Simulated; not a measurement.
System: Rh, space group P6_3/mmc (No. 194).

Structure:
```
CELL_PARAMETERS angstrom
2.67543 0.00000 0.00000
-1.33772 2.31699 0.00000
0.00000 0.00000 8.72714
ATOMIC_POSITIONS crystal
Rh 0.00000 0.00000 0.00000
Rh 0.33333 0.66667 0.25000
Rh 0.00000 0.00000 0.50000
Rh 0.66667 0.33333 0.75000
```

How it was computed, with an electronic-structure code: deformation of a crystal at fixed volume, lengths along the axis scaled against those across it, fractional coordinates fixed, by plane-wave density functional theory with PAW datasets, free energies less that of the undisturbed cell, pressure positive in compression; scalar-relativistic. Level: PBEsol, no spin polarisation.

wave cutoff 420 eV; k mesh 24×24×6; occupations Gaussian; smearing width 0.15 eV; k shift (0, 0, 0) (mesh steps); start relaxed; path axial; axis direction (0, 0, 1) (Cartesian unit vector).

What does the calculation give for the energy change and pressure against relative axial ratio? The relative axial ratio takes the values 0.85, 0.92, 0.96, 1.00, 1.10, 1.20.

The energy change is 243 meV/atom at relative axial ratio 0.85 and 349 meV/atom at 1.20; the lowest computed point is at relative axial ratio 1.00 (0 meV/atom), and no other minimum shows among the points. The pressure goes from 8.9 GPa at relative axial ratio 0.85 to 13.3 GPa at 1.20, not monotonically, with a low of 0.1 GPa at 1.00.

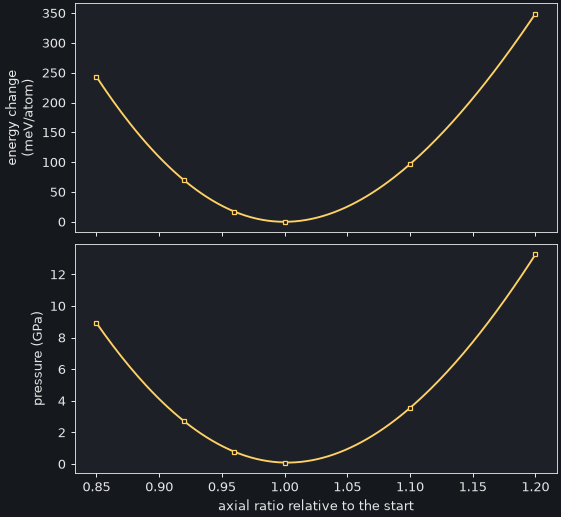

Limits of the calculation: the atomic fractions, and in a volume scan the shape, are frozen while scaling, which makes layered, chain and framework solids too stiff.

Run times: 6 of the runs behind this (PBEsol single point; inputs of 4 atoms) needed 34 to 55 s of wall time each (median 38 s), on one thread of Intel Xeon at 2.5 GHz (Skylake/Cascade Lake). Launch command: `dft run input.yaml --threads 1 --pin off --max-ram 2560MiB --backend cpu --events-out ev --progress --plain --runs-dir out`. The hosts were shared, and the program was a development build.
